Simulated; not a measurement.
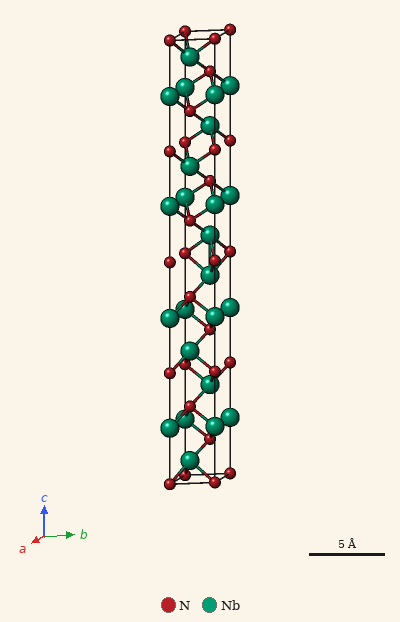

Figure 1. The structure as given in the input (ball-and-stick view of the cell of the calculation, seen slightly off an axis). Near neighbours in the crystal (not all of them lie inside the picture): N has 6 Nb at 2.17 to 2.26 Å; Nb has 6 N at 2.17 to 2.20 Å; Nb has 6 N at 2.18 to 2.26 Å and 1 Nb at 2.77 Å.

# Two runs on NbN

System: NbN (interface cell, 24 atoms in the cell, total charge +1).
Method of the first run: DFT, PBEsol, plane waves, PAW, no spin polarisation.

The structure derives from an entry of the Crystallography Open Database. Text and figures count atoms from 1; the logs count them from 0 in places.

**The input, the first run**
```yaml
crystal:
  lattice:
    - [3.0974787953, 0.0, 0.0]
    - [-1.5487393977, 2.6824953244, 0.0]
    - [0.0, 0.0, 30.6382288822]
  atoms:
    - { symbol: "N", position: [0.0, 0.0, 0.0] }
    - { symbol: Nb, position: [0.0, 0.0, 0.126271851] }
    - { symbol: Nb, position: [0.6666666667, 0.3333333333, 0.0452315234] }
    - { symbol: "N", position: [0.3333333333, 0.6666666667, 0.0858820891] }
    - { symbol: Nb, position: [0.3333333333, 0.6666666667, 0.2082151703] }
    - { symbol: "N", position: [0.6666666667, 0.3333333333, 0.167155536] }
    - { symbol: "N", position: [0.0, 1.0, 0.25] }
    - { symbol: Nb, position: [0.0, 0.0, 0.373728149] }
    - { symbol: Nb, position: [0.6666666667, 0.3333333333, 0.2917848297] }
    - { symbol: "N", position: [0.3333333333, 0.6666666667, 0.332844464] }
    - { symbol: Nb, position: [0.3333333333, 0.6666666667, 0.4547684766] }
    - { symbol: "N", position: [0.6666666667, 0.3333333333, 0.4141179109] }
    - { symbol: Nb, position: [0.0, 0.0, 0.873728149] }
    - { symbol: Nb, position: [0.6666666667, 0.3333333333, 0.9547684766] }
    - { symbol: "N", position: [0.3333333333, 0.6666666667, 0.9141179109] }
    - { symbol: Nb, position: [0.3333333333, 0.6666666667, 0.7917848297] }
    - { symbol: "N", position: [0.6666666667, 0.3333333333, 0.832844464] }
    - { symbol: "N", position: [0.0, 1.0, 0.75] }
    - { symbol: Nb, position: [0.0, 0.0, 0.626271851] }
    - { symbol: Nb, position: [0.6666666667, 0.3333333333, 0.7082151703] }
    - { symbol: "N", position: [0.3333333333, 0.6666666667, 0.667155536] }
    - { symbol: Nb, position: [0.3333333333, 0.6666666667, 0.5452315234] }
    - { symbol: "N", position: [0.6666666667, 0.3333333333, 0.5858820891] }
    - { symbol: "N", position: [0.0, 1.0, 0.5] }
basis:
  ecutwfc: 420
kpoints:
  mp_grid: { grid: [12, 12, 2] }
hamiltonian:
  xc: pbesol
scf:
  occupations: { method: gaussian, width: 0.1 }
output:
  forces: true
  eigenvalues: true
  stress: true
total_charge: 1
```

Launched with:
```bash
dft run input.yaml --threads 2 --pin off --max-ram 5120MiB --backend cpu --events-out ev --progress --plain --runs-dir out
```

Hardware: 2 threads of Intel Xeon @ 2.50GHz (Skylake/Cascade Lake), 189 GiB of memory available, shared host.

**Output, shortened to warnings, some set-up lines, iterations and results (the first run)**
```
Basis set: ecut = 420 eV, 4951 PW (Γ), exchange–correlation on 48×48×432 points (8 copies of the dense FFT grid, shifted against one another)
Symmetry: 24 space group operations
k-points: 38 of 288
Initial density: superposition of atomic densities (neutral atoms scaled as one to the charged cell's electrons: chi_scale 0, normalization atom), corrected by the library's trained network
[...]
SCF iter   1: F=—  HF=-58535.291938 eV  |F-HF|=—  |Δ(HF+E_count)|=         —  Δρ=1.33e-2  dr2=1.07e0  ethr=1.77e-3  ⟨swp⟩=4.5  Hψ=18554  notcnv=0
SCF iter   2: F=—  HF=-58535.201832 eV  |F-HF|=—  |Δ(HF+E_count)|=   9.01e-2  Δρ=4.59e-3  dr2=3.11e-1  ethr=4.95e-4  ⟨swp⟩=1.1  Hψ=5823  notcnv=0  defer=11
SCF iter   3: F=—  HF=-58535.186256 eV  |F-HF|=—  |Δ(HF+E_count)|=   1.56e-2  Δρ=1.14e-3  dr2=4.92e-2  ethr=1.45e-4  ⟨swp⟩=1.7  Hψ=4592  notcnv=0  defer=11
SCF iter   4: F=—  HF=-58535.184081 eV  |F-HF|=—  |Δ(HF+E_count)|=   2.17e-3  Δρ=5.96e-4  dr2=2.49e-3  ethr=2.29e-5  ⟨swp⟩=1.9  Hψ=5113  notcnv=0  defer=11
SCF iter   5: F=—  HF=-58535.183767 eV  |F-HF|=—  |Δ(HF+E_count)|=   3.14e-4  Δρ=2.31e-4  dr2=1.77e-4  ethr=1.16e-6  ⟨swp⟩=2.0  Hψ=6372  notcnv=0  defer=11
SCF iter   6: F=—  HF=-58535.183748 eV  |F-HF|=—  |Δ(HF+E_count)|=   1.88e-5  Δρ=4.51e-5  dr2=7.47e-6  ethr=8.25e-8  ⟨swp⟩=2.0  Hψ=6757  notcnv=0  defer=11
SCF iter   7: F=—  HF=-58535.184329 eV  |F-HF|=—  |Δ(HF+E_count)|=   5.81e-4  Δρ=1.37e-5  dr2=5.08e-7  ethr=3.47e-9  ⟨swp⟩=2.0  Hψ=7174  notcnv=0  defer=524
SCF iter   8: F=-58535.184329 eV  HF=-58535.184329 eV  |F-HF|=3.31e-8  |Δ(HF+E_count)|=   1.32e-8  Δρ=2.87e-6  dr2=5.09e-8  ethr=4.65e-11  ⟨swp⟩=9.8  Hψ=20589  notcnv=0
SCF 1 converged in 8 iterations: F = -58535.184329 eV  dr2 = 5.09e-8
SCF converged after 8 iterations
Free energy (F): -58535.184329 eV
Harris-Foulkes:  -58535.184329 eV  (|F-HF|=3.31e-8)
Internal energy: -58535.122719 eV  (E = F + TS)
E sigma→0 (E₀):  -58535.153524 eV
Entropy (-TS):   -0.061610 eV (-2.567 meV/atom)
Fermi energy:    20.254561 eV
--- Per-component energies (eV) ---
  E_band       = -168.921105
  E_kinetic    = 6311.589602
  E_local      = -8822.845122  (includes V_loc(G=0)·N_el)
  E_nonlocal   = 1978.858094
  E_hartree    = 2678.160447
  E_xc         = -2815.589018
  E_vxc        = -3473.115708  (∫ρ·V_xc dr)
  E_paw        = -37671.734844  (= ΣΔE_a)
  E_vpaw       = -1519.730609  (= ΣTr[D̂ρ^β])
  E_aug_tail   = 0.001151  (compensation charges beyond the density's cutoff)
  E_ewald      = -20196.164722
  E_core_change = 2.601693  (= ΣΔE_core)
  E_smearing   = -0.061610  (= −TS)
  E_closure    = 0.000000  (closes the sum)
  E_deformation_potential = 27.308376  (in the stress; not in F)
  Σ components = -58535.184329   (vs F -58535.184329, Δ=0.00e0)
--- Forces (eV/Å), atoms counted from 1 ---
  atom   1  N     -0.00000000    -0.00000000     0.00000000
  atom   2  Nb     0.00000000    -0.00000000    -0.03546929
  atom   3  Nb     0.00000000     0.00000000     0.02706420
  atom   4  N     -0.00000000    -0.00000000    -0.03159006
  atom   5  Nb     0.00000000    -0.00000000     0.06758708
  atom   6  N      0.00000000     0.00000000    -0.00105005
  atom   7  N     -0.00000000     0.00000000    -0.00000000
  atom   8  Nb     0.00000000     0.00000000     0.03546929
  atom   9  Nb     0.00000000     0.00000000    -0.06758708
  atom  10  N     -0.00000000    -0.00000000     0.00105005
  atom  11  Nb    -0.00000000    -0.00000000    -0.02706420
  atom  12  N      0.00000000     0.00000000     0.03159006
  atom  13  Nb     0.00000000    -0.00000000     0.03546929
  atom  14  Nb     0.00000000     0.00000000    -0.02706420
  atom  15  N     -0.00000000    -0.00000000     0.03159006
  atom  16  Nb    -0.00000000    -0.00000000    -0.06758708
  atom  17  N      0.00000000     0.00000000     0.00105005
  atom  18  N     -0.00000000    -0.00000000     0.00000000
  atom  19  Nb     0.00000000     0.00000000    -0.03546929
  atom  20  Nb     0.00000000     0.00000000     0.06758708
  atom  21  N     -0.00000000    -0.00000000    -0.00105005
  atom  22  Nb    -0.00000000    -0.00000000     0.02706420
  atom  23  N      0.00000000     0.00000000    -0.03159006
  atom  24  N      0.00000000     0.00000000     0.00000000
  max |Σ_I F_I| component: 3.70e-17 eV/Å
--- Stress (GPa, compression-positive) ---
        0.857695       0.000000       0.000000
       -0.000000       0.857695       0.000000
        0.000000       0.000000       3.144722
[...]
```

The input of the second run differs as follows (lines with − go, lines with + come):
```diff
-  mp_grid: { grid: [12, 12, 2] }
+  mp_grid: { grid: [21, 21, 4] }
-total_charge: 1
+  write_density: true
+  write_potential: true
+  elf: true
+  volumetric_format: npy
```

How does the second run compare with the first run?

The total energies belong to different systems, so their difference says nothing on which is more stable or more accurate. The largest force goes from 0.068 to 0.045 eV/Å. A charged cell is computed with a uniform neutralising background, so its energy and pressure depend on the cell and aren't those of a real crystal. The SCF takes 7 iterations against 8. The irreducible k-points go from 38 to 144. On the same kind of shared host the second run took about 4.3 times as long.

**Output, shortened to warnings, some set-up lines, iterations and results (the second run)**
```
Basis set: ecut = 420 eV, 4951 PW (Γ), exchange–correlation on 48×48×432 points (8 copies of the dense FFT grid, shifted against one another)
Symmetry: 24 space group operations
k-points: 144 of 1764
Initial density: superposition of atomic densities (neutral atoms: chi_scale 0, normalization atom), corrected by the library's trained network
[...]
SCF iter   1: F=—  HF=-58515.003125 eV  |F-HF|=—  |Δ(HF+E_count)|=         —  Δρ=1.35e-2  dr2=6.83e-1  ethr=1.77e-3  ⟨swp⟩=4.5  Hψ=70039  notcnv=0
SCF iter   2: F=—  HF=-58514.904305 eV  |F-HF|=—  |Δ(HF+E_count)|=   9.88e-2  Δρ=4.94e-3  dr2=1.39e-1  ethr=3.16e-4  ⟨swp⟩=1.4  Hψ=22192  notcnv=0  defer=24
SCF iter   3: F=—  HF=-58514.886441 eV  |F-HF|=—  |Δ(HF+E_count)|=   1.79e-2  Δρ=1.30e-3  dr2=1.27e-2  ethr=6.43e-5  ⟨swp⟩=2.2  Hψ=21901  notcnv=0  defer=24
SCF iter   4: F=—  HF=-58514.885281 eV  |F-HF|=—  |Δ(HF+E_count)|=   1.16e-3  Δρ=3.57e-4  dr2=5.43e-4  ethr=5.90e-6  ⟨swp⟩=2.2  Hψ=22798  notcnv=0  defer=24
SCF iter   5: F=—  HF=-58514.885224 eV  |F-HF|=—  |Δ(HF+E_count)|=   5.69e-5  Δρ=6.54e-5  dr2=3.11e-5  ethr=2.51e-7  ⟨swp⟩=2.0  Hψ=24131  notcnv=0  defer=24
SCF iter   6: F=—  HF=-58514.885787 eV  |F-HF|=—  |Δ(HF+E_count)|=   5.62e-4  Δρ=1.42e-5  dr2=1.35e-6  ethr=1.44e-8  ⟨swp⟩=2.0  Hψ=26026  notcnv=0  defer=758
SCF iter   7: F=-58514.885786 eV  HF=-58514.885786 eV  |F-HF|=5.97e-8  |Δ(HF+E_count)|=   1.34e-7  Δρ=5.46e-6  dr2=8.88e-8  ethr=4.63e-11  ⟨swp⟩=14.0  Hψ=131325  notcnv=0
SCF 1 converged in 7 iterations: F = -58514.885786 eV  dr2 = 8.88e-8
SCF converged after 7 iterations
Free energy (F): -58514.885786 eV
Harris-Foulkes:  -58514.885786 eV  (|F-HF|=5.97e-8)
Internal energy: -58514.831348 eV  (E = F + TS)
E sigma→0 (E₀):  -58514.858567 eV
Entropy (-TS):   -0.054438 eV (-2.268 meV/atom)
Fermi energy:    20.354611 eV
--- Per-component energies (eV) ---
  E_band       = -145.988080
  E_kinetic    = 6340.630697
  E_local      = -8830.798000  (includes V_loc(G=0)·N_el)
  E_nonlocal   = 1986.955656
  E_hartree    = 2685.552541
  E_xc         = -2827.835625
  E_vxc        = -3489.203749  (∫ρ·V_xc dr)
  E_paw        = -37675.774744  (= ΣΔE_a)
  E_vpaw       = -1524.673860  (= ΣTr[D̂ρ^β])
  E_aug_tail   = 0.001155  (compensation charges beyond the density's cutoff)
  E_ewald      = -20196.164722
  E_core_change = 2.601693  (= ΣΔE_core)
  E_smearing   = -0.054438  (= −TS)
  E_closure    = -0.000000  (closes the sum)
  Σ components = -58514.885786   (vs F -58514.885786, Δ=0.00e0)
--- Forces (eV/Å), atoms counted from 1 ---
  atom   1  N      0.00000000    -0.00000000     0.00000000
  atom   2  Nb    -0.00000000    -0.00000000    -0.02351453
  atom   3  Nb     0.00000000     0.00000000    -0.04463747
  atom   4  N     -0.00000000    -0.00000000     0.01465903
  atom   5  Nb     0.00000000    -0.00000000     0.00470813
  atom   6  N      0.00000000     0.00000000     0.00180426
  atom   7  N      0.00000000     0.00000000     0.00000000
  atom   8  Nb     0.00000000     0.00000000     0.02351453
  atom   9  Nb     0.00000000     0.00000000    -0.00470813
  atom  10  N     -0.00000000    -0.00000000    -0.00180426
  atom  11  Nb    -0.00000000    -0.00000000     0.04463747
  atom  12  N      0.00000000     0.00000000    -0.01465903
  atom  13  Nb     0.00000000    -0.00000000     0.02351453
  atom  14  Nb     0.00000000     0.00000000     0.04463747
  atom  15  N     -0.00000000    -0.00000000    -0.01465903
  atom  16  Nb    -0.00000000    -0.00000000    -0.00470813
  atom  17  N      0.00000000     0.00000000    -0.00180426
  atom  18  N     -0.00000000    -0.00000000     0.00000000
  atom  19  Nb     0.00000000     0.00000000    -0.02351453
  atom  20  Nb     0.00000000     0.00000000     0.00470813
  atom  21  N     -0.00000000    -0.00000000     0.00180426
  atom  22  Nb    -0.00000000    -0.00000000    -0.04463747
  atom  23  N      0.00000000     0.00000000     0.01465903
  atom  24  N      0.00000000     0.00000000     0.00000000
  max |Σ_I F_I| component: 8.36e-17 eV/Å
--- Stress (GPa, compression-positive) ---
       -2.303386       0.000000       0.000000
        0.000000      -2.303386       0.000000
        0.000000       0.000000       0.669208
  P = ⅓ Tr σ = -1.3125 GPa (-13.125 kbar)
```

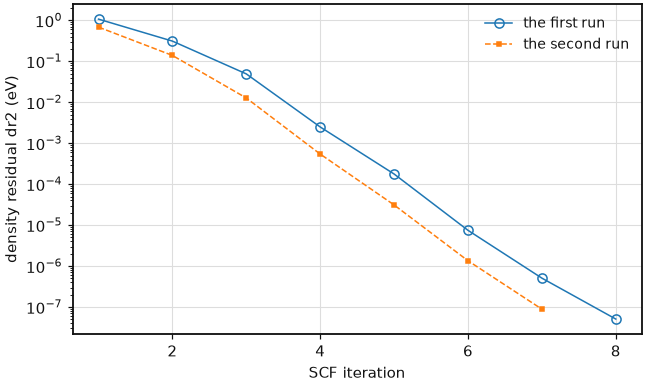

Figure 2. Convergence of the two runs: density residual dr2 against the SCF iteration. The first run takes 8 iterations in all, and the second run takes 7.

**The two runs side by side**

| quantity | the first run | the second run |
| --- | --- | --- |
| outcome | converged | converged |
| free energy per atom (eV) | −2438.9660 | −2438.1202 |
| energy per atom, smearing taken to zero (eV) | −2438.9647 | −2438.1191 |
| gap on the mesh (eV) | 0.00 | 0.00 |
| largest force (eV/Å) | 0.068 | 0.045 |
| SCF iterations | 8 | 7 |
| irreducible k-points | 38 | 144 |
| plane waves at Γ | 4951 | 4951 |
| wall time (shared host) | 75 s | 5.4 min |

For the first run: The cell holds an odd number of electrons but the run has no spin polarisation.
